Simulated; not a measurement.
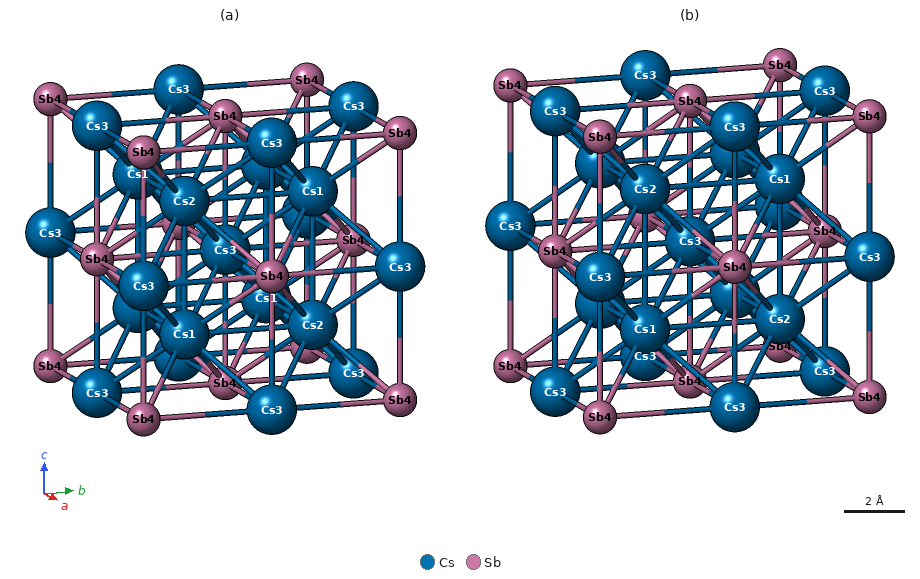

Left: a symmetric starting cell of Cs$_{3}$Sb. Right: the same structure after one change, at the same scale. The picture is a ball-and-stick view of the conventional cell (4 times the calculation's cell), seen slightly off an axis. Lengths and directions refer to the drawn axes.

The calculation used DFT PBEsol, scalar-relativistic, plane waves, PAW. (plane-wave cutoff 420 eV; k-point mesh 8 × 8 × 8; occupations gaussian; smearing width 0.05 eV; no spin polarisation)

Question: Which change leads from the left to the right?

Answer: The cell is strained by −3.9 % along a and +5.1 % across it (volume +6.2 %), the atoms keeping their fractional coordinates. No relaxation follows. The starting cell wasn't computed here and needn't be at equilibrium, so the pressure needn't be due to the change alone.

Question: What does the change do?

Answer: The pressure is −1.1 GPa (not all of it need come from the change, since the unchanged cell can be under pressure at this level too). The principal stresses (compression positive) are −0.9 GPa along a and −1.2 GPa across it. All forces vanish by symmetry. Some distances before and after: Cs–Cs 4.623 → 4.443 to 4.859 Å, Cs–Sb 4.623 → 4.443 to 4.859 Å, Cs–Cs 4.003 → 4.092 Å, Cs–Sb 4.003 → 4.092 Å. The space group (tolerance 0.01 Å) goes from Fm-3m (No. 225) to I4/mmm (No. 139).

Timing: the PBEsol single point behind this (4 atoms in its input) took 38 s on one thread (processor not recorded). The command was `dft run input.yaml --threads 1 --pin off --max-ram 1331MiB --backend cpu --events-out ev --progress --plain --runs-dir out`. The program was a development build.
